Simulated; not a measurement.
Band-structure calculation, with input and output: PtSeS (part 2 of 2)

The same run, continued: PtSeS (3 atoms in the cell); DFT, HSE06, plane waves, PAW, no spin polarisation; cutoff 420 eV, 6×6×4 k-mesh, fixed occupations. The structure derives from a Materials Project entry. The geometry comes from this level: r2scan-rvv10 (a point of a series of strains). It belongs to a series of runs on one base structure; here: epitaxial_xy strain -2.6%.

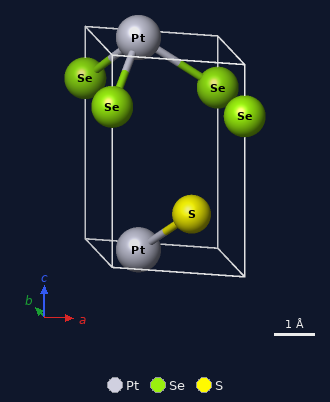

*The structure as given in the input (ball-and-stick view of the cell of the calculation, seen slightly off an axis).*

### File bands.tsv
```
# k_distance	band_0	band_1	band_2	band_3	band_4	band_5	band_6	band_7	band_8	band_9	band_10	band_11	band_12	band_13	band_14	band_15	band_16	band_17	band_18	band_19	band_20	band_21	band_22	band_23
# fermi_ev = 10.892702
# lock_threshold_ev = 1e-6
# [0, 0, 0] at k_distance = 0.000000
# [0.5, 0, 0] at k_distance = 1.022552
# [0.3333333333, 0.3333333333, 0] at k_distance = 1.612923
# [0, 0, 0.5] at k_distance = 2.924586
# [0.5, 0, 0.5] at k_distance = 3.947138
# [0.3333333333, 0.3333333333, 0.5] at k_distance = 4.537509
# [0, 0.25, 0.3333333333] at k_distance = 5.341373
# [0, 0.15625, 0.171875] at k_distance = 5.607428
# [0, 0.270833, 0.317708] at k_distance = 5.894954
# levels_relative_to = fermi_ev
# free_energy_ev = -18899.451906
# largest_residual_norms_ev = 2.346e-5 1.408e-4 1.200e-4 1.229e-4 1.017e-4 1.552e-4 1.077e-4 1.081e-4 1.076e-4 2.336e-4 1.548e-4 1.017e-3 8.222e-4 1.020e-3 1.531e-3 1.534e-3 1.233e-3 8.446e-4 1.167e-3 8.607e-4 1.201e-3 8.850e-4 1.148e-3 1.547e-3
0.000000	-103.706932	-56.596621	-56.596621	-56.583718	-51.974904	-51.974904	-51.941612	-51.941612	-51.928201	-16.624238	-13.964937	-7.686149	-6.798607	-6.798607	-4.510821	-4.510821	-2.947691	-0.669686	-0.669686	0.000000	2.916002	2.916002	5.586432	6.167543
1.022552	-103.706622	-56.615713	-56.600737	-56.579695	-51.975015	-51.973775	-51.941943	-51.941075	-51.927364	-14.656015	-14.344409	-7.978858	-6.263353	-5.908778	-4.771642	-3.824752	-3.667893	-3.438385	-2.950976	-2.917909	2.186120	3.274085	6.160941	6.986460
1.612923	-103.706575	-56.610508	-56.608854	-56.579272	-51.974663	-51.974003	-51.941976	-51.941011	-51.927278	-14.405109	-14.296276	-6.993177	-6.703030	-6.657718	-5.078789	-5.018175	-4.184968	-3.097445	-1.864544	-1.666199	1.134746	1.537457	5.609533	9.712759
2.924586	-103.706933	-56.596733	-56.596733	-56.583633	-51.974903	-51.974903	-51.941619	-51.941619	-51.928197	-16.300303	-14.633659	-6.778745	-6.778745	-6.552094	-4.523933	-4.523933	-2.861902	-1.760838	-0.867134	-0.867134	3.378281	3.378281	6.219410	8.016850
3.947138	-103.706616	-56.615721	-56.600682	-56.579735	-51.975012	-51.973773	-51.941946	-51.941076	-51.927359	-14.766672	-14.166060	-8.149818	-6.355482	-5.774616	-5.572553	-3.850703	-3.822460	-3.318767	-2.566861	-1.745127	2.479911	3.104037	5.465053	6.082473
4.537509	-103.706578	-56.610419	-56.608768	-56.579210	-51.974662	-51.974002	-51.941972	-51.941013	-51.927273	-14.399568	-14.289320	-6.873679	-6.740840	-6.639515	-4.887125	-4.676388	-4.255921	-3.825699	-2.492875	-2.340402	2.394841	3.034199	7.897249	8.228022
5.341373	-103.706776	-56.606236	-56.598678	-56.581748	-51.974960	-51.974342	-51.941788	-51.941344	-51.927776	-15.634724	-14.389342	-7.250247	-6.410769	-6.044860	-5.692650	-4.748097	-3.670505	-1.579709	-1.015072	-0.419141	1.131973	2.382056	6.025536	7.719117
5.607428	-103.706858	-56.600888	-56.597538	-56.582818	-51.974928	-51.974655	-51.941694	-51.941494	-51.928009	-16.224892	-14.161797	-7.283004	-6.605735	-6.593099	-4.932271	-4.686704	-3.328798	-1.567714	-0.714865	-0.063896	1.997637	2.561112	6.711254	7.464688
5.894954	-103.706756	-56.607477	-56.598936	-56.581496	-51.974968	-51.974269	-51.941810	-51.941309	-51.927721	-15.540186	-14.354222	-7.278116	-6.379728	-6.100081	-5.730268	-4.720873	-3.736094	-1.684525	-1.140809	-0.454733	1.105646	2.386617	5.879169	7.527483
```

### File rho_z.tsv
```
# z_ang	rho[e/angstrom^3]
# format = dft-planar-average/11
# lattice	3.547592650	0.000000000	0.000000000
# lattice	-1.773796325	3.072305357	0.000000000
# lattice	0.000000000	0.000000000	5.499663083
# sites	3
# site	78	-0.000000000	2.048203571	0.043804991
# site	34	0.000000000	0.000000000	4.160905990
# site	16	1.773796325	1.024101786	1.294952102
0.000000	1.524131e0
0.137492	1.501505e0
0.274983	1.353202e0
0.412475	1.140552e0
0.549966	9.204392e-1
0.687458	7.309477e-1
0.824949	5.949225e-1
0.962441	5.090146e-1
1.099933	4.497340e-1
1.237424	4.033723e-1
1.374916	3.714378e-1
1.512407	3.501283e-1
1.649899	3.275331e-1
1.787391	2.917876e-1
1.924882	2.415910e-1
2.062374	1.861629e-1
2.199865	1.365962e-1
2.337357	9.940618e-2
2.474848	7.522445e-2
2.612340	6.290529e-2
2.749832	6.092329e-2
2.887323	6.935179e-2
3.024815	8.844959e-2
3.162306	1.200664e-1
3.299798	1.645949e-1
3.437289	2.292189e-1
3.574781	3.430776e-1
3.712273	5.630229e-1
3.849764	9.517945e-1
3.987256	1.456309e0
4.124747	1.800569e0
4.262239	1.716038e0
4.399730	1.301262e0
4.537222	8.882808e-1
4.674714	6.677050e-1
4.812205	6.455186e-1
4.949697	7.689007e-1
5.087188	9.744063e-1
5.224680	1.204056e0
5.362172	1.408148e0
```

### File v_z.tsv
```
# z_ang	v_es[eV]	v_tot[eV]
# format = dft-planar-average/11
# xc	hse06
# density_cutoff_ev	1680
# datasets	Pt=:simpson_from_first_knot:soft:fock:shift=0	Se=:simpson_from_first_knot:soft:fock:shift=0	S=:simpson_from_first_knot:soft:fock:shift=0
# lattice	3.547592650	0.000000000	0.000000000
# lattice	-1.773796325	3.072305357	0.000000000
# lattice	0.000000000	0.000000000	5.499663083
# sites	3
# site	78	-0.000000000	2.048203571	0.043804991
# site	34	0.000000000	0.000000000	4.160905990
# site	16	1.773796325	1.024101786	1.294952102
0.000000	-3.107965e0	-1.453622e1
0.137492	-2.989629e0	-1.442093e1
0.274983	-2.198352e0	-1.351543e1
0.412475	-9.016927e-1	-1.200432e1
0.549966	5.102065e-1	-1.031322e1
0.687458	1.751497e0	-8.763267e0
0.824949	2.812907e0	-7.423250e0
0.962441	3.670511e0	-6.377351e0
1.099933	4.265965e0	-5.634139e0
1.237424	4.755062e0	-4.944434e0
1.374916	5.303509e0	-4.076133e0
1.512407	6.030899e0	-2.885532e0
1.649899	7.135800e0	-1.218371e0
1.787391	8.787690e0	9.999959e-1
1.924882	1.083850e1	3.587596e0
2.062374	1.276311e1	6.048285e0
2.199865	1.411461e1	7.924751e0
2.337357	1.489375e1	9.175586e0
2.474848	1.531273e1	9.947630e0
2.612340	1.547052e1	1.029755e1
2.749832	1.541093e1	1.025887e1
2.887323	1.513875e1	9.830717e0
3.024815	1.462720e1	8.995995e0
3.162306	1.374737e1	7.670722e0
3.299798	1.231336e1	5.730714e0
3.437289	1.063088e1	3.513616e0
3.574781	9.259385e0	1.588765e0
3.712273	8.366005e0	1.331618e-1
3.849764	7.799944e0	-9.699882e-1
3.987256	7.405999e0	-1.823690e0
4.124747	7.088673e0	-2.480519e0
4.262239	6.765474e0	-3.010687e0
4.399730	6.351100e0	-3.526000e0
4.537222	5.737904e0	-4.201525e0
4.674714	4.687749e0	-5.354496e0
4.812205	3.195355e0	-7.038753e0
4.949697	1.631797e0	-8.870311e0
5.087188	1.474627e-1	-1.065131e1
5.224680	-1.331933e0	-1.241411e1
5.362172	-2.531469e0	-1.383638e1
```

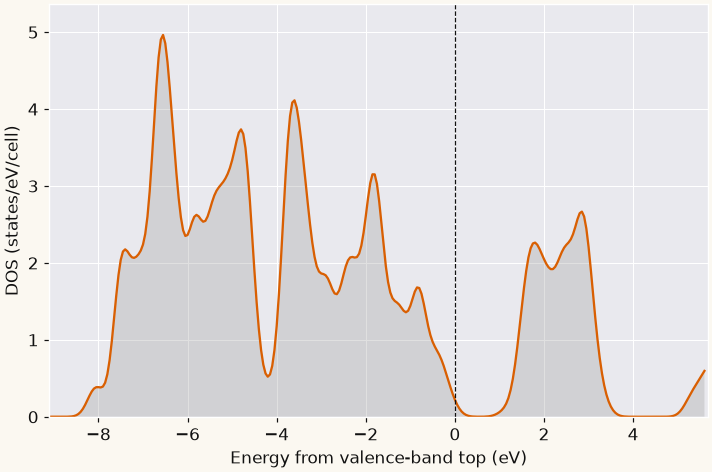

*Density of states (the curve is built from the levels of the k mesh with Gaussians 0.4 eV wide, which also blur the band edges), with energies from the valence-band top.*

There is a gap of 1.13 eV on the k-point mesh. Small ripples come from the finite k-point mesh.

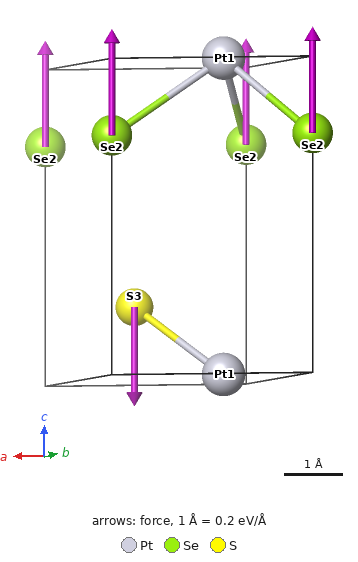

*Forces on the atoms as pink arrows (ball-and-stick view of the cell of the calculation, seen at an oblique angle; atoms are numbered from 1 in the order of the input); the smallest are left out.*

The largest act on Se2 (0.37 eV/Å); S3 (0.35 eV/Å). The geometry is not a stationary point of this energy.

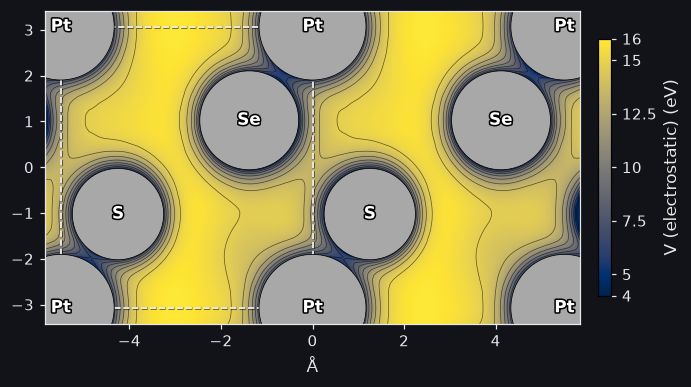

*Electrostatic potential (local pseudopotential plus Hartree) felt by an electron on the (110) plane of the conventional cell. Grey discs, where drawn, cover atomic cores.*

Atoms in the plane: Pt, Se and S. Outside the cores the potential energy rises away from the atoms and is highest about 2.4 Å from the nearest atoms; outside the discs it spans about 12 eV, and its zero is arbitrary. The fields are those of the smooth PAW valence density.

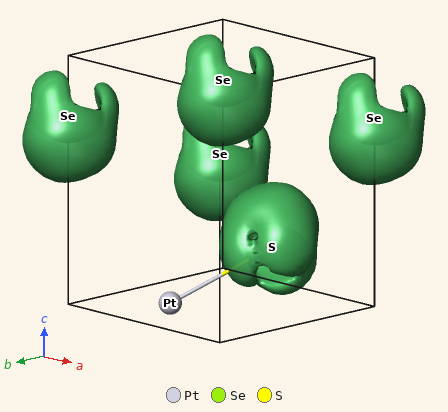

*Isosurface of the electron localisation function at 0.75 (green), seen at an oblique angle. Only the valence region is drawn (cores and ρ < 0.01 e/Å³ removed). Sticks mark near contacts. The outline is the cell set on symmetry axes.*

Along the contacts the grid gives the following. Pt–S (2.40 Å): the ELF is about 0.45 at the midpoint. Pt–Se (2.47 Å): the ELF is about 0.55 at the midpoint.

The run was set up as follows.

### The input
```yaml
crystal:
  lattice:
    - [3.5475926497, 0.0, 0.0]
    - [-1.7737963249, 3.0723053569, 0.0]
    - [0.0, 0.0, 5.4996630835]
  atoms:
    - { symbol: Pt, position: [0.3333333333, 0.6666666667, 0.0079650317] }
    - { symbol: Se, position: [0.0, 0.0, 0.7565747078] }
    - { symbol: S, position: [0.6666666667, 0.3333333333, 0.2354602605] }
kpoints:
  mp_grid: { grid: [6, 6, 4] }
  band_path:
    path:
      - [0.0, 0.0, 0.0]
      - [0.5, 0.0, 0.0]
      - [0.3333333333, 0.3333333333, 0.0]
      - [0.0, 0.0, 0.5]
      - [0.5, 0.0, 0.5]
      - [0.3333333333, 0.3333333333, 0.5]
      - [0.0, 0.25, 0.3333333333]
      - [0.0, 0.15625, 0.171875]
      - [0.0, 0.270833, 0.317708]
    npoints: 1
hamiltonian:
  xc: hse06
scf:
  occupations: { method: fixed }
  n_extra_bands: 4
output:
  forces: true
  stress: true
  eigenvalues: true
  write_density: true
  write_potential: true
  elf: true
  volumetric_format: npy
```

Run as:
```bash
dft run input.yaml --threads 4 --pin off --max-ram 4608MiB --backend cpu --events-out ev --progress --plain --runs-dir out
```

### Summary

- outcome: converged
- space group (tolerance 0.01 Å): P3m1 (156)
- electrons treated: 40
- free energy: −18899.4519 eV
- Fermi energy: 10.893 eV
- gap on the k-point mesh: 1.13 eV
- pressure: 2.52 GPa
- largest force (length of the vector): 0.370 eV/Å
- hardware: 4 threads of Intel Xeon @ 2.70GHz, 189 GiB of memory available, shared host
- wall time: 1.8 min (CPU time 6 min)
- peak memory: 1.9 GiB

### Notes

Warnings of the run: the exchange loop's threshold is looser than advised for the stress; the SCF threshold is looser than advised for the printed stress. Spin–orbit coupling is left out, which matters for Pt.
